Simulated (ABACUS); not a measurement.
# Run report: Li₃Sb, geometry relaxation (part 2 of 2)

The same run, continued: Li₃Sb (Fm-3m, 4 atoms in the cell); Kohn-Sham DFT of a periodic cell, LDA, GBRV ultrasoft 1.5 LDA, no spin polarisation (ABACUS 3.10.1); cutoff 544.23 eV, 6×6×6 k-mesh, fermi-dirac of 0.05 eV. The structure derives from a Materials Project entry.

Geometry of the input (Å; fractional positions):
```
0.0000  3.2725  3.2725
3.2725  0.0000  3.2725
3.2725  3.2725  0.0000
Sb 0.0000  0.0000  0.0000
Li 0.2500  0.2500  0.2500
Li 0.7500  0.7500  0.7500
Li 0.5000  0.5000  0.5000
```

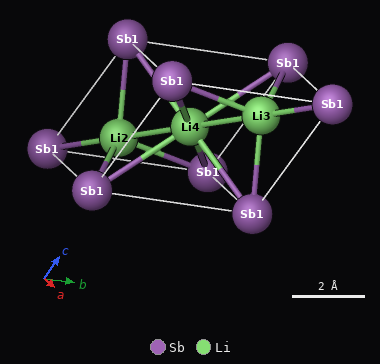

Fig. 1: The geometry at step 1 of the log (ball-and-stick view of the cell of the calculation, seen at an oblique angle; atoms are numbered from 1 in the order of the input).

### What the program printed, continued
```
 Init Non-Local PseudoPotential table :
 Init Non-Local-Pseudopotential done.

                                     npwx = 1892

 Make real space PAO into reciprocal space.
       max mesh points in Pseudopotential = 771
     dq(describe PAO in reciprocal space) = 0.01
                                    max q = 763

 number of pseudo atomic orbitals for Sb is 3
WARNING: norm of atomic wavefunction # 3 of atomic type Sb is 0.999997, renormalized

 number of pseudo atomic orbitals for Li is 3
WARNING: norm of atomic wavefunction # 2 of atomic type Li is 0.999315, renormalized
WARNING: norm of atomic wavefunction # 3 of atomic type Li is 0.995764, renormalized

 -------------------------------------------
 SELF-CONSISTENT
 -------------------------------------------
                                 init_chg = atomic

 PW ALGORITHM --------------- ION=   1  ELEC=   1--------------------------------

 Density error is 3.65376366604
                          Error Threshold = 0.01
----------------------------------------------------------
     Energy           Rydberg                 eV
----------------------------------------------------------
 E_KohnSham     -226.3702447527      -3079.9251862917
 E_Harris       -253.9666328411      -3455.3933085127
 E_Fermi        0.5738966728         7.8082648136
----------------------------------------------------------

 PW ALGORITHM --------------- ION=   1  ELEC=   2--------------------------------

 Density error is 0.416284158253
                          Error Threshold = 0.01
----------------------------------------------------------
     Energy           Rydberg                 eV
----------------------------------------------------------
 E_KohnSham     -227.5715772664      -3096.2701536698
 E_Harris       -221.1166579414      -3008.4464707205
 E_Fermi        0.4472800132         6.0855567811
----------------------------------------------------------

 PW ALGORITHM --------------- ION=   1  ELEC=   3--------------------------------

 Density error is 0.00573889177422
                          Error Threshold = 0.00173451732605
----------------------------------------------------------
     Energy           Rydberg                 eV
----------------------------------------------------------
 E_KohnSham     -227.6589422213      -3097.4588148619
 E_Harris       -227.8122930583      -3099.5452600381
 E_Fermi        0.4783754163         6.5086314454
----------------------------------------------------------

 PW ALGORITHM --------------- ION=   1  ELEC=   4--------------------------------

 Density error is 0.000147950749959
                          Error Threshold = 2.39120490593e-05
----------------------------------------------------------
     Energy           Rydberg                 eV
----------------------------------------------------------
 E_KohnSham     -227.6600419518      -3097.4737774639
 E_Harris       -227.7956430367      -3099.3187248736
 E_Fermi        0.4768668226         6.4881059749
----------------------------------------------------------

 PW ALGORITHM --------------- ION=   1  ELEC=   5--------------------------------

 Density error is 3.39060723595e-06
                          Error Threshold = 6.16461458163e-07
----------------------------------------------------------
     Energy           Rydberg                 eV
----------------------------------------------------------
 E_KohnSham     -227.6600870559      -3097.4743911367
 E_Harris       -227.6611092323      -3097.4882985593
 E_Fermi        0.4761477444         6.4783224134
----------------------------------------------------------

 PW ALGORITHM --------------- ION=   1  ELEC=   6--------------------------------

 Density error is 6.08016458972e-08
                          Error Threshold = 1.41275301498e-08
----------------------------------------------------------
     Energy           Rydberg                 eV
----------------------------------------------------------
 E_KohnSham     -227.6600882235      -3097.4744070228
 E_Harris       -227.6573164616      -3097.4366952669
 E_Fermi        0.4760550902         6.4770617880
----------------------------------------------------------

 PW ALGORITHM --------------- ION=   1  ELEC=   7--------------------------------

 Density error is 7.14187187434e-10
                          Error Threshold = 2.53340191238e-10
----------------------------------------------------------
     Energy           Rydberg                 eV
----------------------------------------------------------
 E_KohnSham     -227.6600882493      -3097.4744073735
 E_KS(sigma->0) -227.6600878737      -3097.4744022636
 E_Harris       -227.6601493875      -3097.4752392018
 E_band         -31.9662428667       -434.9230466385
 E_one_elec     -118.4228341269      -1611.2253174352
 E_Hartree      64.1696892097        873.0734121410
 E_xc           -53.2311955372       -724.2475706575
 E_Ewald        -120.1757470438      -1635.0749212020
 E_entropy(-TS) -0.0000007511        -0.0000102198
 E_descf        0.0000000000         0.0000000000
 E_exx          0.0000000000         0.0000000000
 E_Fermi        0.4760692954         6.4772550602
----------------------------------------------------------

 charge density convergence is achieved
 final etot is -3097.4744074 eV
 EFERMI = 6.4772550602 eV

 STATE ENERGY(eV) AND OCCUPATIONS    NSPIN == 1
 1/4 kpoint (Cartesian) = 0.0000 0.0000 0.0000 (1837 pws)
       1       -39.7706     0.00925926
       2       -38.9309     0.00925926
       3       -38.9171     0.00925926
       4       -21.7464     0.00925926
       5       -21.7464     0.00925926
       6       -21.7464     0.00925926
       7       -21.7323     0.00925926
       8       -21.7323     0.00925926
       9       -3.55944     0.00925926
      10        6.08202     0.00925584
      11        6.08202     0.00925584
      12        6.08202     0.00925584
      13        8.86391    1.72315e-23
      14        9.05127    4.06398e-25
      15        9.05127    4.06398e-25
      16        9.05127    4.06398e-25

 2/4 kpoint (Cartesian) = 0.026170 0.026170 0.026170 (1877 pws)
       1       -39.7703      0.0740741
       2       -38.9300      0.0740741
       3       -38.9180      0.0740741
       4       -21.7459      0.0740741
       5       -21.7459      0.0740741
       6       -21.7457      0.0740741
       7       -21.7323      0.0740741
       8       -21.7323      0.0740741
       9       -3.40939      0.0740741
      10        4.51766      0.0740741
      11        5.82371      0.0740739
      12        5.82371      0.0740739
      13        8.84941    1.84248e-22
      14        9.36996    5.54544e-27
      15        9.36996    5.54544e-27
      16        10.5798    1.72093e-37

 3/4 kpoint (Cartesian) = 0.052340 0.052340 0.052340 (1865 pws)
       1       -39.7699      0.0740741
       2       -38.9277      0.0740741
       3       -38.9207      0.0740741
       4       -21.7449      0.0740741
       5       -21.7449      0.0740741
       6       -21.7445      0.0740741
       7       -21.7321      0.0740741
       8       -21.7321      0.0740741
       9       -3.05082      0.0740741
      10        2.74676      0.0740741
      11        5.48474      0.0740741
      12        5.48474      0.0740741
      13        8.64345    1.13316e-20
      14        8.64345    1.13316e-20
      15        8.71626    2.64194e-21
      16        11.9326    3.05570e-49

 4/4 kpoint (Cartesian) = 0.078511 0.078511 0.078511 (1892 pws)
       1       -39.7697      0.0370370
       2       -38.9244      0.0370370
       3       -38.9240      0.0370370
       4       -21.7445      0.0370370
       5       -21.7445      0.0370370
       6       -21.7439      0.0370370
       7       -21.7320      0.0370370
       8       -21.7320      0.0370370
       9       -2.82667      0.0370370
      10        2.02672      0.0370370
      11        5.36472      0.0370370
      12        5.36472      0.0370370
      13        8.25788    1.26561e-17
      14        8.25788    1.26561e-17
      15        8.66835    3.44394e-21
      16        12.3273    5.70339e-53

------------------------------------------------------------------------------------------
 TOTAL-FORCE (eV/Angstrom)
------------------------------------------------------------------------------------------
                       Sb1         0.0000000000         0.0000000000         0.0000000000
                       Li1         0.0000000000         0.0000000000         0.0000000000
                       Li2         0.0000000000         0.0000000000         0.0000000000
                       Li3         0.0000000000         0.0000000000         0.0000000000
------------------------------------------------------------------------------------------

----------------------------------------------------------------
 TOTAL-STRESS (KBAR)
----------------------------------------------------------------
         2.1444330003        -0.0000000000        -0.0000000000
        -0.0000000000         2.1444330003         0.0000000000
        -0.0000000000         0.0000000000         2.1444330003
----------------------------------------------------------------
 TOTAL-PRESSURE: 2.144433 KBAR

 --------------------------------------------
 !FINAL_ETOT_IS -3097.4744073735446364 eV
 --------------------------------------------
```

### Standard output
```
ABACUS v3.10.1

               Atomic-orbital Based Ab-initio Computation at UStc

%%%%%%%%%%%%%%%%%%%%%%%%%%%%%%%%%%%%%%%%%%%%%%%%%%%%%%%%%%%%%%%%%%%%%%%%%%%%%%%%%%%%%%%%%%%%%%%%%%%%%%%%%
 Warning: the number of valence electrons in pseudopotential > 5 for Sb: [Kr] 4d10 5s2 5p3
 Warning: the number of valence electrons in pseudopotential > 1 for Li: [He] 2s1
 Pseudopotentials with additional electrons can yield (more) accurate outcomes, but may be less efficient.
 If you're confident that your chosen pseudopotential is appropriate, you can safely ignore this warning.
%%%%%%%%%%%%%%%%%%%%%%%%%%%%%%%%%%%%%%%%%%%%%%%%%%%%%%%%%%%%%%%%%%%%%%%%%%%%%%%%%%%%%%%%%%%%%%%%%%%%%%%%%

 UNIFORM GRID DIM        : 36 * 36 * 36
 UNIFORM GRID DIM(BIG)   : 50 * 50 * 50
 UNIFORM GRID DIM(DENSE) : 50 * 50 * 50
 ---------------------------------------------------------
 Self-consistent calculations for electrons
 ---------------------------------------------------------
 SPIN    KPOINTS         PROCESSORS  THREADS
 1       16              4           4
 ---------------------------------------------------------
 Use plane wave basis
 ---------------------------------------------------------
 ELEMENT NATOM       XC
 Sb      1
 Li      3
 ---------------------------------------------------------
 Initial plane wave basis and FFT box
 ---------------------------------------------------------
 -------------------------------------------
 SELF-CONSISTENT :
 -------------------------------------------
 START CHARGE      : atomic
 ITER       ETOT/eV          EDIFF/eV         DRHO     TIME/s
 DA1     -3.07992519e+03   0.00000000e+00   3.6538e+00   0.63
 DA2     -3.09627015e+03  -1.63449674e+01   4.1628e-01   0.53
 DA3     -3.09745881e+03  -1.18866119e+00   5.7389e-03   0.57
 DA4     -3.09747378e+03  -1.49626019e-02   1.4795e-04   0.65
 DA5     -3.09747439e+03  -6.13672811e-04   3.3906e-06   0.61
 DA6     -3.09747441e+03  -1.58861186e-05   6.0802e-08   0.60
 DA7     -3.09747441e+03  -3.50761038e-07   7.1419e-10   0.58
----------------------------------------------------------------
 TOTAL-STRESS (KBAR)
----------------------------------------------------------------
         2.1444330003        -0.0000000000        -0.0000000000
        -0.0000000000         2.1444330003         0.0000000000
        -0.0000000000         0.0000000000         2.1444330003
----------------------------------------------------------------
 TOTAL-PRESSURE: 2.144433 KBAR
```

### Trajectory as extended XYZ (Å, eV, eV/Å), 3 frames, from step=0 to step=2
```
4
Lattice="0.0000 3.2725 3.2725 3.2725 0.0000 3.2725 3.2725 3.2725 0.0000" Properties=species:S:1:pos:R:3:forces:R:3 step=0 energy=-3097.43356 pressure_GPa=-2.45
Sb    0.0000    0.0000    0.0000    0.0000   0.0000   0.0000
Li    1.6362    1.6362    1.6362    0.0000   0.0000   0.0000
Li    4.9087    4.9087    4.9087    0.0000   0.0000   0.0000
Li    3.2725    3.2725    3.2725    0.0000   0.0000   0.0000
4
Lattice="0.0000 3.2693 3.2693 3.2693 0.0000 3.2693 3.2693 3.2693 0.0000" Properties=species:S:1:pos:R:3:forces:R:3 step=1 energy=-3097.43656 pressure_GPa=-2.37
Sb    0.0000    0.0000    0.0000    0.0000   0.0000   0.0000
Li    1.6347    1.6347    1.6347    0.0000   0.0000   0.0000
Li    4.9040    4.9040    4.9040    0.0000   0.0000   0.0000
Li    3.2693    3.2693    3.2693    0.0000   0.0000   0.0000
4
Lattice="0.0000 3.1843 3.1843 3.1843 -0.0000 3.1843 3.1843 3.1843 -0.0000" Properties=species:S:1:pos:R:3:forces:R:3 step=2 energy=-3097.47441 pressure_GPa=0.21
Sb    0.0000    0.0000    0.0000    0.0000   0.0000   0.0000
Li    1.5921    1.5921    1.5921    0.0000   0.0000   0.0000
Li    4.7764    4.7764    4.7764    0.0000   0.0000   0.0000
Li    3.1843    3.1843    3.1843    0.0000   0.0000   0.0000
```

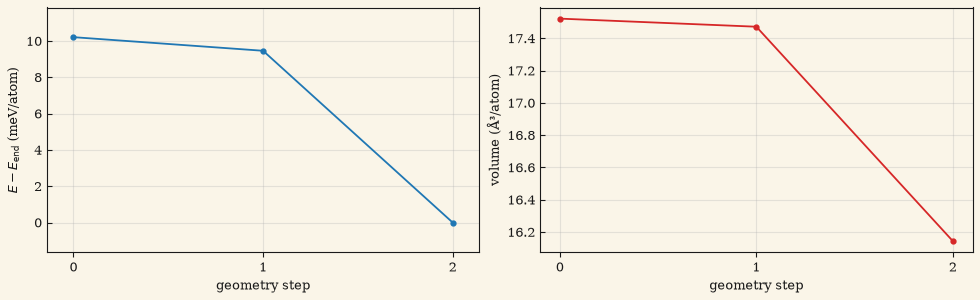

Fig. 2: Progress of the relaxation, step by step (steps are counted from 0).

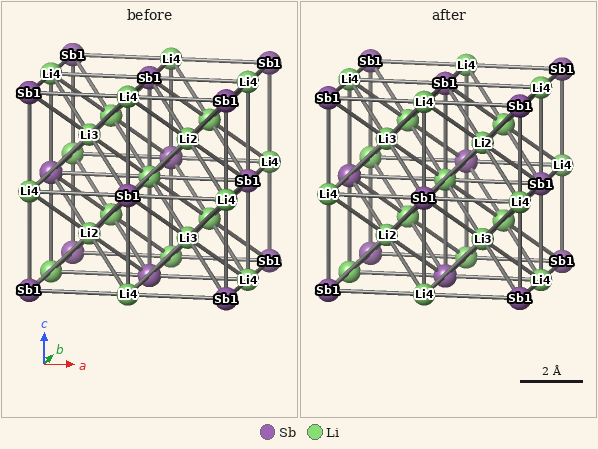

Fig. 3: Before (left) and after (right) the relaxation, at one scale (ball-and-stick view of the cell 4 times as large as that of the calculation, set on its symmetry axes, seen slightly off an axis). After 2 geometry steps the energy has fallen by 10.2 meV per atom. All forces vanish by symmetry, so only the cell relaxes. The pressure goes from −2.45 to 0.21 GPa. The atoms keep their places relative to the cell (all moves are under 0.005 Å). Cell: a = b = c 6.545 → 6.369 Å (−2.7 %). Volume −7.9 %. Among the contacts that change: Sb1–Li4 3.272 → 3.184 Å, Li2–Li4 2.834 → 2.758 Å, Sb1–Li2 2.834 → 2.758 Å. The space group stays Fm-3m (No. 225). (Atoms are counted from 1 in the order of the input.)
